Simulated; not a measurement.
Given this structure:

```
Ti O
1.0
     4.74921    0.00000    0.00000
     0.00000    5.11489    0.00000
     0.00000    0.00000   26.79290
Ti O
18 3
Direct
  0.74493 0.29007 0.28445
  0.25507 0.70993 0.28445
  0.74080 0.83311 0.33709
  0.25920 0.16689 0.33709
  0.74728 0.33778 0.39006
  0.25272 0.66222 0.39006
  0.73830 0.83622 0.44511
  0.26170 0.16378 0.44511
  0.74181 0.33161 0.50000
  0.25819 0.66839 0.50000
  0.73830 0.83622 0.55489
  0.26170 0.16378 0.55489
  0.74728 0.33778 0.60994
  0.25272 0.66222 0.60994
  0.74080 0.83311 0.66291
  0.25920 0.16689 0.66291
  0.74493 0.29007 0.71555
  0.25507 0.70993 0.71555
  0.00000 0.50000 0.33103
  0.00000 0.00000 0.50000
  0.00000 0.50000 0.66897
```

Q: Give a crystallographic description of this input.

A: Its composition is Ti$_{6}$O. Atoms per cell: 21 (18 Ti, 3 O). Taking every contact within bonding distance, one finds Ti 5 to 13 (mean 10.8) and O 6. Some metal-metal contacts may not be counted.

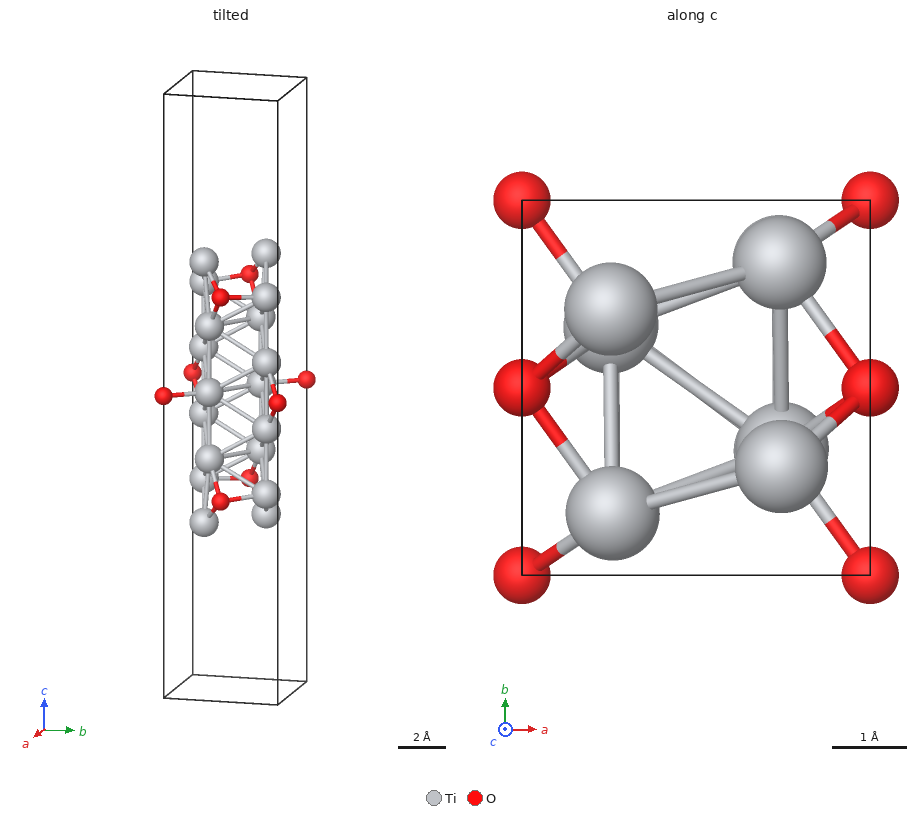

View slightly off an axis and along the c axis, drawn as a ball-and-stick model. The wireframe shows the simulation cell. Colours: titanium light grey, oxygen red.

Origin of the cell: a structure based on an entry of the Crystallography Open Database, from which, or from its relaxed cell, a slab was cut. The atoms were relaxed in a fixed cell with the program, DFT PBE, scalar-relativistic, plane waves, PAW.

The PBE relaxation behind this (21 atoms in its input) took 4.3 min of wall time on 4 threads of Intel Xeon 6975P-C (Granite Rapids), with a peak memory of 3 GiB. Launch command: `dft run input.yaml --threads 4 --pin off --max-ram 10240MiB --backend cpu --events-out ev --progress --plain --runs-dir out`. The host was shared with other jobs. The program was a development build.
